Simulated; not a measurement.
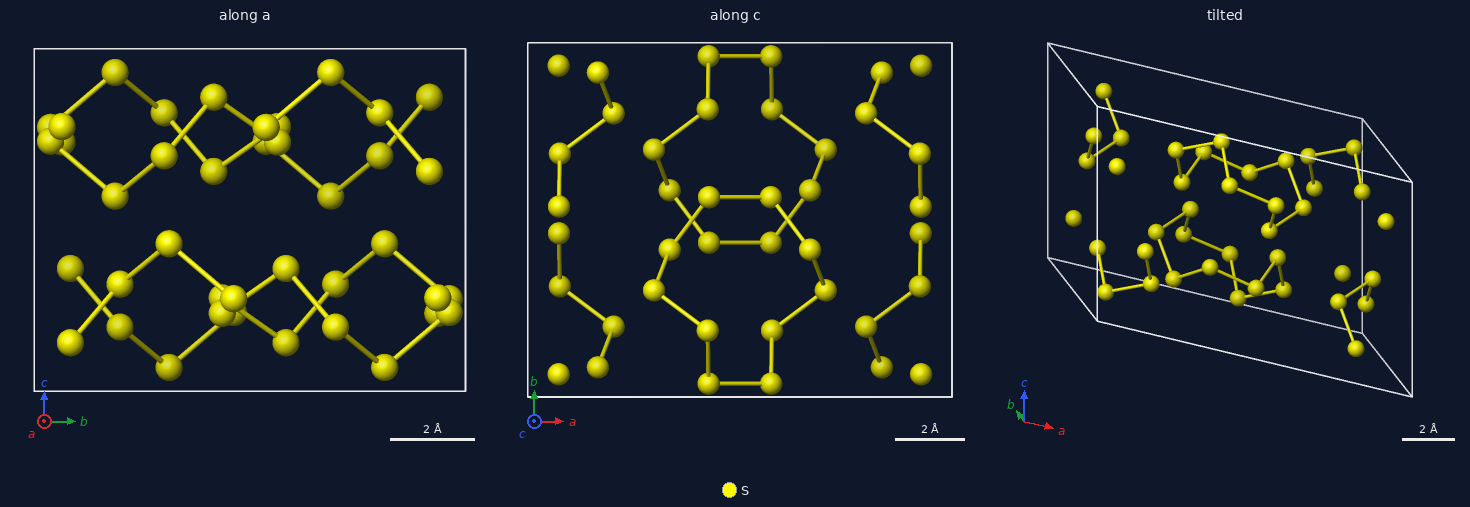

This ball-and-stick model is shown along the a axis, along the c axis and slightly off an axis. The conventional unit cell is drawn as a box.

The cell measures a = 12.935 Å, b = 10.366 Å, c = 8.577 Å, α = 90.00°, β = 106.19°, γ = 90.00°.

Sticks mark S–S up to 2.44 Å (cut-off distances).

The composition is S.

### What kind of lattice is this?

Base-centred monoclinic.

### Describe the environment of the S atoms.

Two S in a bent arrangement at about 2.0 to 2.1 Å.

### What kind of network do the bonds form?

The bonds build separate S10 groups.

The cell started as a structure listed in the Materials Project. Earlier steps of the study may have refined or changed the cell and positions. It was run through an electronic-structure code as a DFT input.

Timing: the run behind this (20 atoms in its input) took 2.1 min of wall time on one thread of Arm Neoverse V1, with a peak memory of 1.1 GiB. The host was shared, and the program was a development build.
